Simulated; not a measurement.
# Ca$_{4}$Al$_{6}$O$_{13}$: what the fields show

```
Ca Al O
1.0
     8.86000    0.00000    0.00000
     0.00000    8.86000    0.00000
     0.00000    0.00000    8.86000
Ca Al O
8 12 26
Direct
  0.16270 0.16270 0.16270
  0.66270 0.66270 0.66270
  0.66270 0.33730 0.33730
  0.16270 0.83730 0.83730
  0.33730 0.33730 0.66270
  0.83730 0.83730 0.16270
  0.33730 0.66270 0.33730
  0.83730 0.16270 0.83730
  0.25000 0.50000 0.00000
  0.75000 0.00000 0.50000
  0.00000 0.25000 0.50000
  0.50000 0.75000 0.00000
  0.25000 0.00000 0.50000
  0.75000 0.50000 0.00000
  0.50000 0.25000 0.00000
  0.00000 0.75000 0.50000
  0.50000 0.00000 0.25000
  0.00000 0.50000 0.75000
  0.00000 0.50000 0.25000
  0.50000 0.00000 0.75000
  0.00000 0.00000 0.00000
  0.50000 0.50000 0.50000
  0.35103 0.35103 0.08591
  0.85103 0.85103 0.58591
  0.85103 0.14897 0.41409
  0.35103 0.64897 0.91409
  0.14897 0.14897 0.58591
  0.64897 0.64897 0.08591
  0.14897 0.85103 0.41409
  0.64897 0.35103 0.91409
  0.08591 0.35103 0.35103
  0.58591 0.85103 0.85103
  0.41409 0.85103 0.14897
  0.91409 0.35103 0.64897
  0.58591 0.14897 0.14897
  0.08591 0.64897 0.64897
  0.41409 0.14897 0.85103
  0.91409 0.64897 0.35103
  0.85103 0.41409 0.14897
  0.35103 0.91409 0.64897
  0.35103 0.08591 0.35103
  0.85103 0.58591 0.85103
  0.14897 0.41409 0.85103
  0.64897 0.91409 0.35103
  0.14897 0.58591 0.14897
  0.64897 0.08591 0.64897
```

Space group I-43m; computed pressure about −3 GPa in this cell.

These are results of DFT, PBE, plane-wave PAW, default files, scalar-relativistic, not measurements.

Core electrons are frozen (PAW), and the valence fields are smoothed inside the atomic spheres.

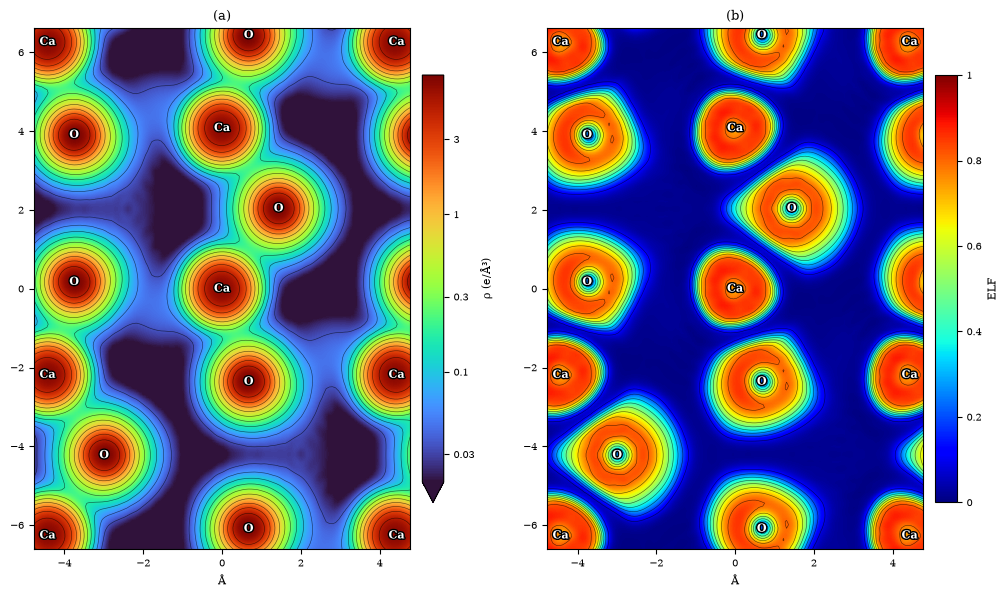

Figure 1. (a) valence electron density; (b) electron localisation function on the (011) plane of the conventional cell.

Question: What do the fields say about this system?

Answer:
- The section cuts through Ca and O sites.
- Ca–O (2.46 Å): ρ at the midpoint is about 0.22 e/Å³; the ELF peaks at about 0.85 in the valence shell of O, 0.7 Å from its nucleus, and is about 0.10 at the midpoint (a largely ionic contact).
- Ca–O (2.50 Å): ρ at the midpoint is about 0.21 e/Å³; the ELF peaks at about 0.85 in the valence shell of O, 0.7 Å from its nucleus, and is about 0.10 at the midpoint; a largely ionic contact.
- Between the atoms the lowest density in this plane is 0.008 e/Å³.
- The features right at Ca lie inside the PAW spheres, where the map follows smoothed inner orbitals and isn't to be read closely.

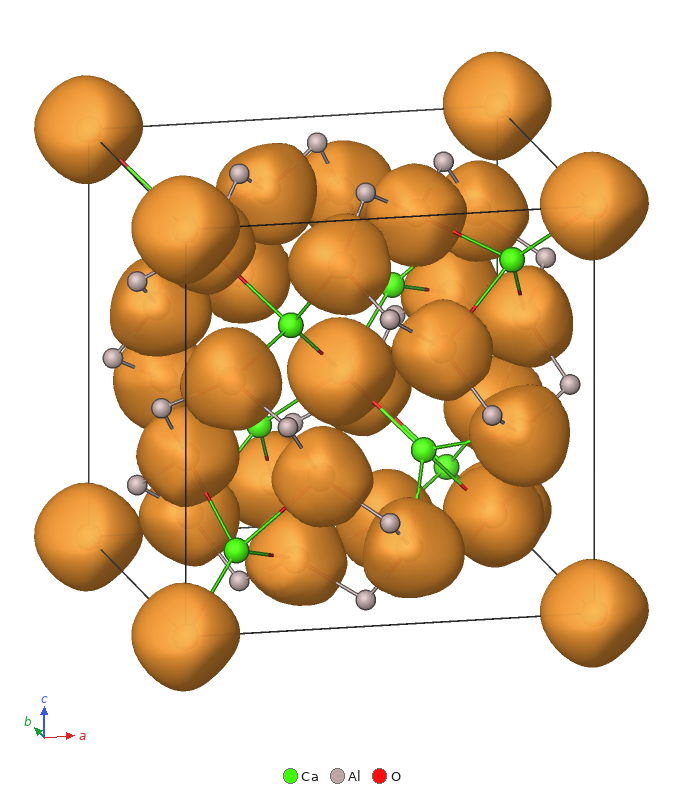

Figure 2. Isosurface of the electron localisation function at 0.6 (orange), seen slightly off an axis. Core shells and regions of very low density are left out. Sticks mark near contacts.

Question: Where are the electrons localised?

Answer: At this value the surface marks out 24 regions on O in which the atom's valence shell and bonds are merged and two regions wrapped around O (the valence shell of each), counted in one cell of 46 atoms. Regions shared between cells count once.


Al–O (1.77 Å): the ELF peaks at about 0.85 in the valence shell of O, 0.7 Å from its nucleus, and is about 0.80 at the midpoint.

Question: Metal or insulator at this level of theory?

Answer: It is gapped, with a Kohn–Sham gap of 3.2 eV on the k-point mesh, an upper bound to the gap of this method.

The run behind this (23 atoms in its input) took 85 s of wall time on one thread of Arm Neoverse V1. The command was `dft run input.yaml --threads 1 --pin off --max-ram 3072MiB --backend cpu --events-out ev --progress --plain --runs-dir out`. The host was shared with other jobs. The program was a development build.
